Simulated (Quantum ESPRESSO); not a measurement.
**Projected density-of-states run, with input and output: Cr (part 4 of 4)**

Cr (Cmcm, 2 atoms in the cell); Kohn-Sham DFT of a periodic cell, PBEsol, DFT+U, GBRV 1.5 PBEsol, spin-polarised (Quantum ESPRESSO 7.5); cutoff 612.26 eV, 6×6×3 k-mesh, fermi-dirac of 0.05 eV, collinear spins. The structure derives from a Materials Project entry.

Geometry of the input (Å; fractional positions):
```
1.1471  -2.4670  0.0000
1.1471  2.4670  0.0000
0.0000  0.0000  4.0643
Cr 0.8705  0.1295  0.7500
Cr 0.1295  0.8705  0.2500
```

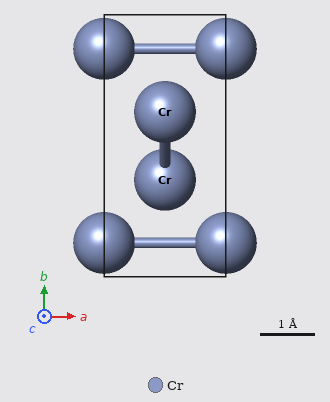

The structure as given in the input (ball-and-stick view of the cell 2 times as large as that of the calculation, set on its symmetry axes, along the c axis). An atom can appear more than once, as a periodic image.

## Key numbers

```csv
quantity,value
outcome,converged
space group (tolerance 0.01 Å),Cmcm (63)
electrons treated,28
free energy,−4764.1995 eV
Fermi energy,20.528 eV
gap on the k-point mesh,none (metallic)
net moment of the cell,0.00 μB
integrated absolute moment,7.68 μB
pressure,84.76 GPa
largest force (length of the vector),0.456 eV/Å
wall time,2.3 min (CPU time 4.5 min)
peak memory,0.2 GiB
```

## Notes

Notes on the run: negative rho. Points of doubt noted for this run: coarse mesh. The k-point mesh is coarse for a cell of this size, so the results may not be converged.

Hardware: 2 MPI ranks of Intel Xeon at 2.5 GHz (Skylake/Cascade Lake). The host was shared with other jobs.
